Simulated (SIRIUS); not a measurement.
# SnTe: 7 runs along one coordinate

System: SnTe (2 atoms in the cell).
Method: Kohn-Sham DFT of a periodic cell, PBEsol, dojo-sr-pbesol-0.4.1-standard, no spin polarisation (SIRIUS 7.10.0).

The 7 runs differ only in the geometry, by an even scaling of the cell at fixed fractional positions. The structure derives from an entry of the Crystallography Open Database.

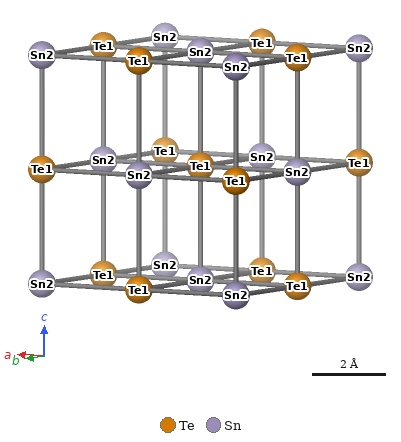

Figure 1. The structure of run 4 (ball-and-stick view of the cell 4 times as large as that of the calculation, set on its symmetry axes, seen at an oblique angle; atoms are numbered from 1 in the order of the input). An atom can appear more than once, as a periodic image.

### Input of run 4
```
{
  "control": {
    "processing_unit": "cpu",
    "verbosity": 2,
    "num_bands_to_print": 23,
    "print_forces": true,
    "print_stress": true
  },
  "parameters": {
    "electronic_structure_method": "pseudopotential",
    "xc_functionals": ["XC_GGA_X_PBE_SOL", "XC_GGA_C_PBE_SOL"],
    "gk_cutoff": 9.0,
    "pw_cutoff": 18.0,
    "ngridk": [7, 7, 7],
    "shiftk": [0, 0, 0],
    "smearing": "fermi_dirac",
    "smearing_width": 0.0018374661,
    "num_bands": 23,
    "num_mag_dims": 0,
    "num_dft_iter": 100,
    "energy_tol": 1e-08,
    "density_tol": 1e-06
  },
  "iterative_solver": {
    "type": "davidson",
    "min_tolerance": 1e-09,
    "tolerance_scale": [0.1, 0.25]
  },
  "mixer": {
    "type": "anderson",
    "beta": 0.7,
    "max_history": 8
  },
  "settings": {
    "tol_ne": 1e-10,
    "pseudo_grid_cutoff": 6.5
  },
  "unit_cell": {
    "lattice_vectors": [
      [0.0, 0.707106781187, 0.707106781187],
      [0.707106781187, 0.0, 0.707106781187],
      [0.707106781187, 0.707106781187, 0.0]
    ],
    "lattice_vectors_scale": 8.4205719959,
    "atom_coordinate_units": "lattice",
    "atom_types": ["Te", "Sn"],
    "atom_files": {
      "Te": "Te.json",
      "Sn": "Sn.json"
    },
    "atoms": {
      "Te": [
        [0.5, 0.5, 0.5]
      ],
      "Sn": [
        [0.0, 0.0, 0.0]
      ]
    }
  }
}
```

Command:
```bash
upf_to_json Te.upf
upf_to_json Sn.upf
OMP_NUM_THREADS=1 sirius.scf --input=sirius.json --output=out.json --task=0
```

Lattice vectors (Å) and fractional positions of run 4:
```
   0.000000    3.150850    3.150850
   3.150850    0.000000    3.150850
   3.150850    3.150850    0.000000
Te  0.500000  0.500000  0.500000
Sn  0.000000  0.000000  0.000000
```

Run 2 has the same physical settings and fractional positions; its lattice vectors (Å) are:
```
   0.000000    3.108266    3.108266
   3.108266    0.000000    3.108266
   3.108266    3.108266    0.000000
```

### Results, with one run withheld

```csv
run,volume per atom (Å³),"free energy per atom, from the lowest run given (meV)",pressure (GPa),gap on the mesh (eV)
1,29.404,14.38,2.92,0.63
2,30.030,?,?,?
3,30.656,0.65,0.64,0.68
4,31.281,0.00,−0.32,0.67
5,31.907,2.91,−1.18,0.66
6,32.532,9.01,−1.96,0.66
7,33.158,17.97,−2.65,0.66
```

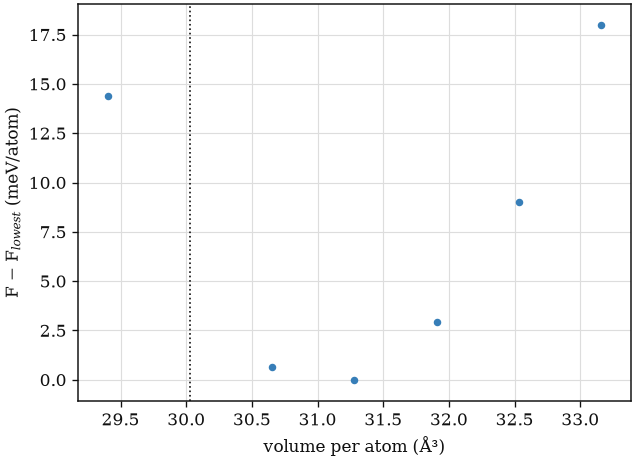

Figure 2. Free energy per atom of the runs given; the dotted line marks run 2.

Fit the runs given and predict run 2.

A cubic polynomial in V^(−2/3) (the Birch–Murnaghan form), fitted to the 6 runs given, misses them by under 0.01 meV per atom. With x = V^(−2/3) − 0.10037 Å⁻², it reads F = 0.44373 − 1601.1 x + 9.9528e+05 x² + 2.5324e+06 x³ (meV per atom). At run 2 it gives 5.29 meV per atom, and the run itself gives 5.29. The slope of the fit gives a pressure −dF/dV of 1.74 GPa there, and the run prints 1.72 GPa. The fit has its minimum at 31.075 Å³ per atom, where V d²F/dV² gives 47 GPa: the bulk modulus at this level, since symmetry fixes the shape and the positions. The gap on the mesh lies between 0.63 eV (run 1) and 0.68 eV (run 3); run 2 has 0.67 eV. These are gaps of this functional on this mesh, which can miss the band edges; they aren't the measured gap.

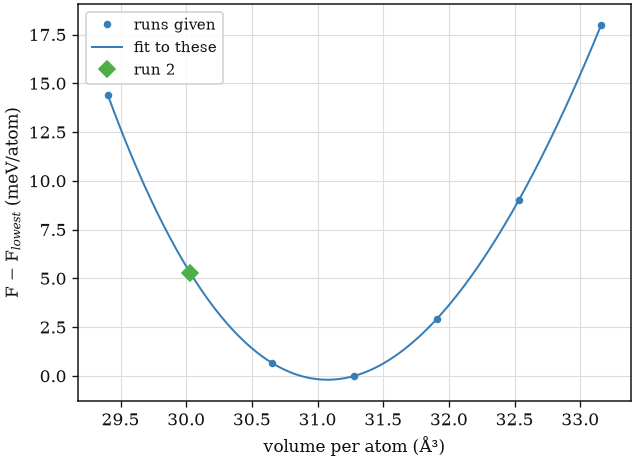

Figure 3. The fit and the withheld run.

### Some lines of the output (run 2)
```
[...]
[find] band gap (eV)                  :       0.67144319
[find] Efermi                         :       0.38594395
[find] Total energy                   :    -183.33026839 (Ha),    -366.66053678 (Ry)
[find] Free energy (E-TS)             :    -183.33027151 (Ha),    -366.66054302 (Ry)
[find] band gap (eV)                  :       0.67150735
[find] Efermi                         :       0.38594681
[find] Total energy                   :    -183.33026840 (Ha),    -366.66053680 (Ry)
[find] Free energy (E-TS)             :    -183.33027152 (Ha),    -366.66054304 (Ry)
[find] band gap (eV)                  :       0.67149126
[find] Efermi                         :       0.38594716
[find] band gap (eV)                  :       0.67149304
[find] Efermi                         :       0.38594728
[find] band gap (eV)                  :       0.67148888
[find] Efermi                         :       0.38594715
```

Timing: 7 timed runs behind this (PBEsol single point; inputs of 2 atoms) needed 42 to 50 s of wall time each (median 48 s), on one thread of Arm Neoverse V2. The hosts were shared with other jobs, which can slow a run.
